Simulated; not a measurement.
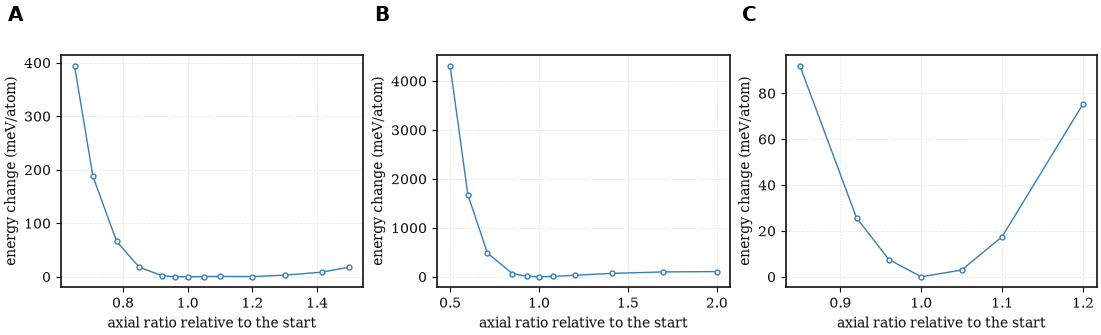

Each panel shows the energy change against relative axial ratio for one of these solids: Ag₂PdO₂, Immm (No. 71), 13.6 Å³/atom, path axial; CdAg, Pm-3m (No. 221), 18.5 Å³/atom, path tetragonal; CsI, Pm-3m (No. 221), 47.6 Å³/atom, path trigonal.

Calculation: deformation of a crystal at fixed volume, lengths along the axis scaled against those across it, fractional coordinates fixed, by plane-wave density functional theory with PAW datasets, free energies less that of the undisturbed cell, pressure positive in compression; scalar-relativistic. Level: r2SCAN, no spin polarisation.

### Match the panels to the solids.

A is CdAg (energy change from 0 meV/atom to 394 meV/atom); B is CsI (energy change from 0 meV/atom to 4309 meV/atom); C is Ag₂PdO₂ (energy change from 0.00 meV/atom to 91.93 meV/atom).

For Ag₂PdO₂, limits of the calculation: gap closes along the scan on a mesh chosen for the insulator; narrow smearing for a metal; no spin polarisation, a magnetic state may lie lower; reference crystal is not relaxed; the atomic fractions, and in a volume scan the shape, are frozen while scaling, which makes layered, chain and framework solids too stiff.

For CdAg, limits of the calculation: reference crystal is not relaxed.

For CsI, limits of the calculation: gap closes along the scan on a mesh chosen for the insulator; reference crystal is not relaxed.

Timing: 30 of the runs behind this (r2SCAN single point; inputs of 2 to 5 atoms) took 5.2 s to 2.5 min of wall time each (median 44 s), on one thread of Arm Neoverse V1 or Arm Neoverse V2. Launch command: `dft run input.yaml --threads 1 --pin off --max-ram 2560MiB --backend cpu --events-out ev --progress --plain --runs-dir out`. The hosts were shared, and the program was a development build.
